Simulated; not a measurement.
## Electronic structure of PrTe in real space

```yaml
crystal:
  lattice:
    - [0.00000, 6.37853, 6.37853]
    - [3.18927, 0.00000, 3.18927]
    - [3.18927, 3.18927, 0.00000]
  atoms:
    - { symbol: Te, position: [0.25057, 0.49991, 0.50014] }
    - { symbol: Te, position: [0.75051, 0.50001, 0.49989] }
    - { symbol: Pr, position: [0.00054, 0.99996, 0.00001] }
    - { symbol: Pr, position: [0.50054, 0.99996, 0.00001] }
```

Space group Fm-3m; computed pressure about 3 GPa in this cell; the SCF solution may not be the lowest one; Hubbard U of 3.87 eV on Pr f only; spin-polarised.

All numbers below come from an electronic-structure code, DFT, PAW plane waves, PBE+U.

The density is the valence pseudo-density of a PAW calculation; it isn't the true density close to the nuclei.

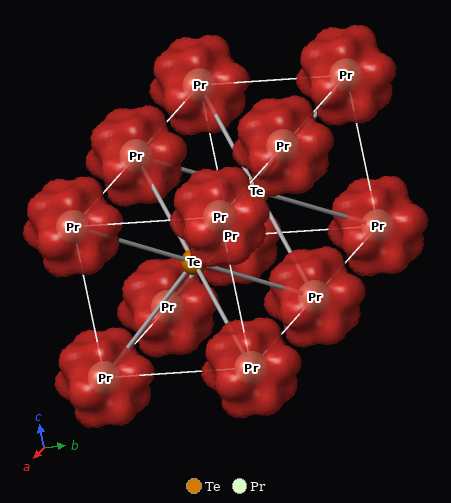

Figure 1. Isosurface of the spin density (up minus down) at +0.1 e/Å³ (red), seen slightly off an axis. Sticks mark near contacts.

### Describe the spin distribution.

The largest spin moments sit on Pr: +2.4 μB (×2) in one cell of 4 atoms: parallel moments (a ferromagnetic arrangement) in this solution. The cell of the calculation (4 atoms) carries 5.0 μB of net spin moment.

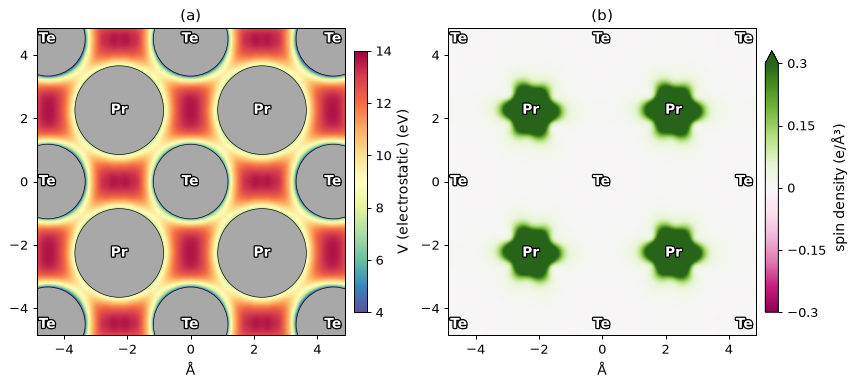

Figure 2. (a) electrostatic potential energy of an electron; (b) spin density (up minus down) on the (011) plane of the calculation cell. Grey discs cover the atomic cores in the potential map.

### What does the map show?

Atoms in the plane: Te and Pr.

Outside the cores the potential energy rises away from the atoms and is highest about 2.2 Å from the nearest atoms; its zero is arbitrary.

### Which way does charge flow, and how much by Bader's partition?

Electrons move from Pr towards Te. Bader charges: Te −1.37 and Pr +1.37 e.

Cost: the run behind this (4 atoms in its input) took 12 min of wall time on 2 threads (processor not recorded). Launch command: `dft run input.yaml --threads 2 --pin off --max-ram 4096MiB --backend cpu --events-out ev --progress --plain --runs-dir out`. The program was a development build.
